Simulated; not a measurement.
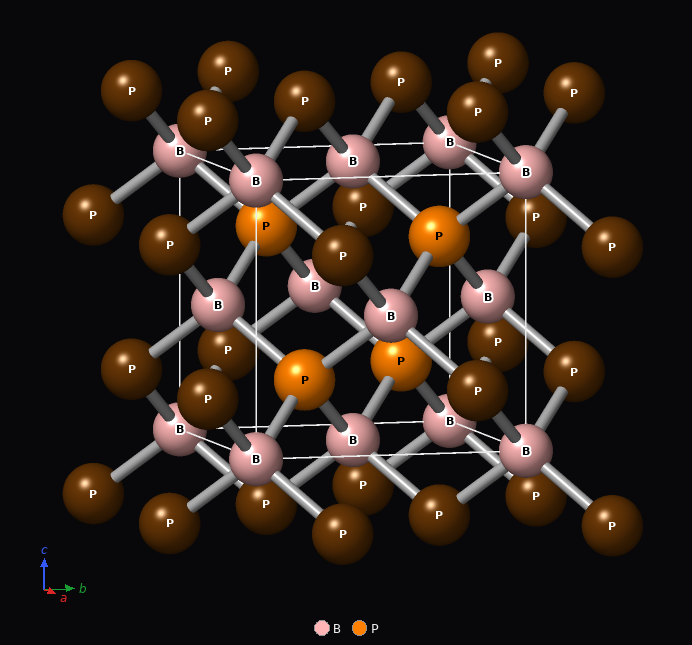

A ball-and-stick rendering, viewed slightly off an axis. Lines trace the edges of the conventional unit cell. Bonded atoms from the next cells complete the picture, in fainter colours.

BP, zinc blende (sphalerite type), space group F-43m (No. 216), a = 4.537 Å, b = 4.537 Å, c = 4.537 Å, α = 90.00°, β = 90.00°, γ = 90.00°. Its origin is a structure as deposited in the Crystallography Open Database. Earlier steps of the study may have refined or changed the cell and positions. It went into a calculation with the program.

This one geometry was computed with an electronic-structure code (DFT, plane waves, PAW) at six levels of theory: LDA, r2SCAN0, PBE, dielectric-dependent PBE0 (fraction 1/eps_inf of PBE), PBE0 and Hartree-Fock. It was relaxed beforehand with r2SCAN.

Question: Which level gives the highest pressure at this volume, and what does that say about its equilibrium volume?

Answer: Highest: Hartree-Fock (5.8 GPa), which points to the largest equilibrium volume. Lowest, with the smallest volume: LDA (-5.1 GPa). Levels within 0.5 GPa of each other can't be told apart.

Question: How does the band gap change with the level of theory?

Answer: LDA: a gap of 1.18 eV, indirect; PBE: a gap of 1.24 eV, indirect; dielectric-dependent PBE0 (fraction 1/eps_inf of PBE): a gap of 1.85 eV, indirect; PBE0: a gap of 2.66 eV, indirect; r2SCAN0: a gap of 2.74 eV, indirect; Hartree-Fock: a gap of 7.86 eV, indirect.

Question: Collect the results in a table.

Answer:
| level | cutoff (eV) | k-mesh of the run's cell | gap (eV) | pressure (GPa) |
| --- | --- | --- | --- | --- |
| LDA | 420 | 10×10×10 | 1.18 | -5.1 |
| r2SCAN0 | 500 | 6×6×6 | 2.74 | -2.0 |
| PBE | 420 | 10×10×10 | 1.24 | 1.3 |
| dielectric-dependent PBE0 (fraction 1/eps_inf of PBE) | 420 | 6×6×6 | 1.85 | 0.1 |
| PBE0 | 420 | 6×6×6 | 2.66 | -1.4 |
| Hartree-Fock | 420 | 6×6×6 | 7.86 | 5.8 |

Gaps are taken on the k-mesh, the band path or extra points of each run.

Time and hardware: 6 timed runs behind this (inputs of 2 atoms) needed 1.2 to 23 s of wall time each (median 17 s), on 2 threads of Arm Neoverse V1. Among them: PBE band structure, 1.2 s; LDA single point, 1.5 s; PBE0 single point, 15 s; r2SCAN0 single point, 23 s. Launch command: `dft run input.yaml --threads 2 --pin off --max-ram 2211MiB --backend cpu --events-out ev --progress --plain --runs-dir out`. The times give a sense of scale, and aren't a controlled comparison. The hosts were shared with other jobs. The program was a development build.
